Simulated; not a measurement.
Consider C.

```
C
1.0
     2.50517    0.00000    0.00000
    -1.25259    2.16954    0.00000
     0.00000    0.00000    4.09096
C
4
Direct
  0.33333 0.66667 0.06250
  0.66667 0.33333 0.56250
  0.33333 0.66667 0.43750
  0.66667 0.33333 0.93750
```

Space group P6₃/mmc; computed pressure about 6 GPa in this cell.

Method: DFT, PBEsol, PAW with the program's default frozen-core files, scalar-relativistic.

What can the converged valence pseudo-density and electron localisation function tell about the bonding?

C–C (1.53 Å): the density is about 1.6 e/Å³ at the midpoint; the ELF peaks at about 0.95 between the atoms (localised, covalent bonding).

Metal or insulator at this level of theory?

It is gapped, with a Kohn–Sham gap of 3.2 eV at the computed k-points, an upper bound to the gap of this method.

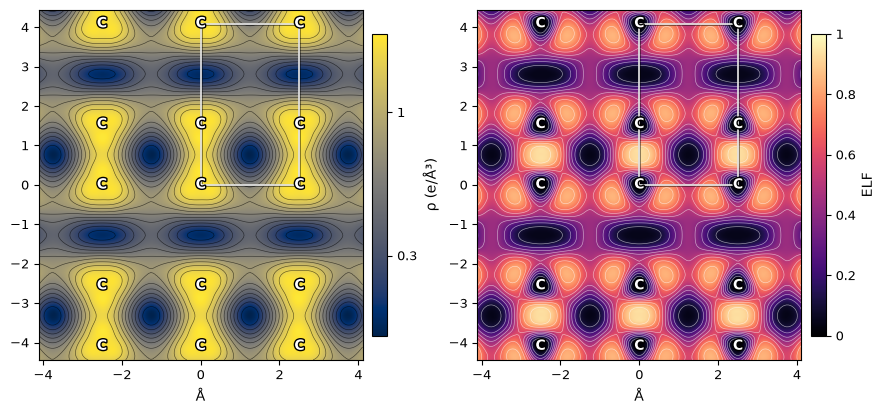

Computed valence pseudo-density and electron localisation function on the (010) plane of the conventional cell, in this order. Atoms just off the plane (C, 0.7 Å away) can leave unmarked features too.

Core electrons are frozen (PAW), and the valence fields are smoothed inside the atomic spheres.

Timing: the run behind this (4 atoms in its input) took 3.3 s of wall time on one thread of Arm Neoverse V1, with a peak memory of 0.31 GiB. Launch command: `dft run input.yaml --threads 1 --pin off --max-ram 6144MiB --backend cpu --events-out ev --progress --plain --runs-dir out`. The host was shared, so the time is rough. The program was a development build.
